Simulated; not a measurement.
Consider Hf2Si (slab).

The calculation's input:

```
crystal:
  lattice:
    - [5.1931501926, 0.0, 0.0]
    - [-2.5965750963, 4.6554195864, 0.0]
    - [0.0, 0.0, 27.5054126942]
  atoms:
    - { symbol: Hf, position: [0.0931026422, 0.1862052845, 0.2726736037] }
    - { symbol: Hf, position: [0.4068973578, 0.8137947155, 0.2726736037] }
    - { symbol: Hf, position: [0.75, 0.5, 0.3257848251] }
    - { symbol: Si, position: [0.25, 0.0, 0.3573009394] }
    - { symbol: Si, position: [0.75, 0.0, 0.3573009394] }
    - { symbol: Hf, position: [0.25, 0.5, 0.3888170536] }
    - { symbol: Hf, position: [0.5931026422, 0.1862052845, 0.441928275] }
    - { symbol: Hf, position: [0.9068973578, 0.8137947155, 0.441928275] }
    - { symbol: Hf, position: [0.25, 0.5, 0.4950394965] }
    - { symbol: Si, position: [0.75, 0.0, 0.5265556107] }
    - { symbol: Si, position: [0.25, 0.0, 0.5265556107] }
    - { symbol: Hf, position: [0.75, 0.5, 0.558071725] }
    - { symbol: Hf, position: [0.0931026422, 0.1862052845, 0.6111829464] }
    - { symbol: Hf, position: [0.4068973578, 0.8137947155, 0.6111829464] }
    - { symbol: Hf, position: [0.75, 0.5, 0.6642941679] }
    - { symbol: Si, position: [0.25, 0.0, 0.6958102821] }
    - { symbol: Si, position: [0.75, 0.0, 0.6958102821] }
    - { symbol: Hf, position: [0.25, 0.5, 0.7273263963] }
basis:
  ecutwfc: 420
kpoints:
  mp_grid: { grid: [8, 8, 1] }
hamiltonian:
  xc: pbe
scf:
  occupations: { method: gaussian, width: 0.1 }
output:
  forces: true
  eigenvalues: true
  write_density: true
  write_potential: true
  elf: true
  volumetric_format: npy
efield:
  axis: 3
  dipole_correction: true
  ramp_width: 0.04
```

Launched as:

```sh
dft run input.yaml --threads 4 --pin off --max-ram 9216MiB --backend cpu --events-out ev --progress --plain --runs-dir out
```

Not relaxed (largest force component 1.3 eV/Å).

Theory: DFT PBE, scalar-relativistic, plane waves, PAW.

> What can the converged valence pseudo-density and electron localisation function tell about the bonding?

Hf–Si (2.80 Å): ρ is about 0.28 e/Å³ halfway; the ELF peaks at about 0.70 in the valence shell of Si, 0.9 Å from its nucleus, and is about 0.35 at the midpoint.
Hf–Hf (2.92 Å): ρ at the midpoint is about 0.23 e/Å³; the ELF is about 0.20 at the midpoint (no shared electron pair shows on this line).
Hf–Hf (3.12 Å): ρ at the midpoint is about 0.21 e/Å³; the ELF is about 0.30 at the midpoint; no localised pair shows between them.

> Metal or insulator at this level of theory?

It has no gap at the Fermi level at this level of theory.

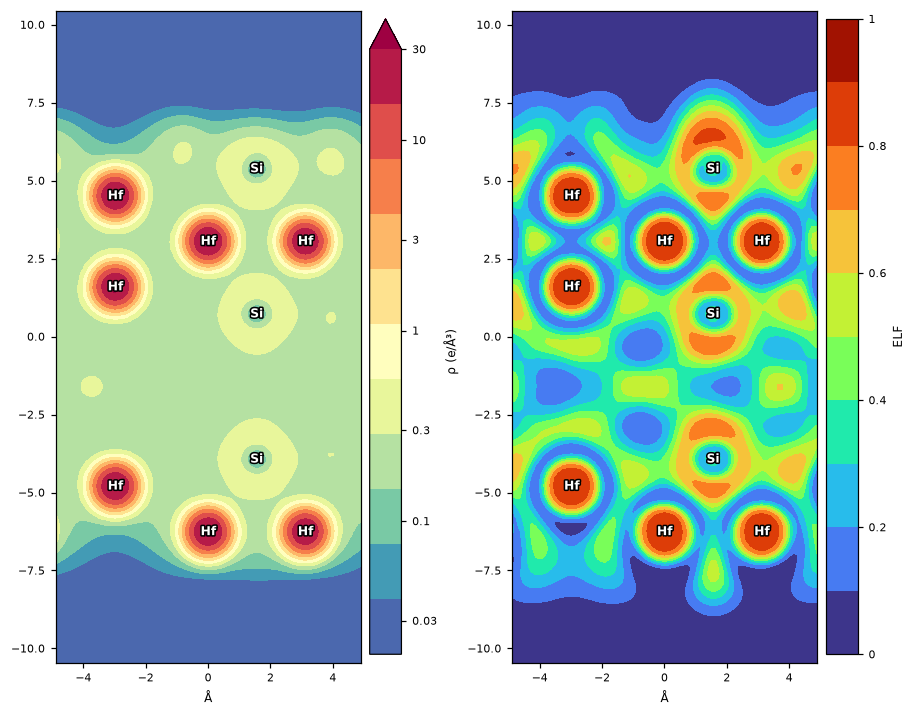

Computed valence pseudo-density and electron localisation function on the (110) plane of the calculation cell, a cut from vacuum to vacuum, in this order. 

In a PAW calculation such maps are meaningful between the atoms, not at the nuclei.

The PBE single point behind this (18 atoms in its input) took 3.1 min of wall time on 4 threads of Arm Neoverse V1, with a peak memory of 3.7 GiB. The host was shared, so the time is rough. The program was a development build.
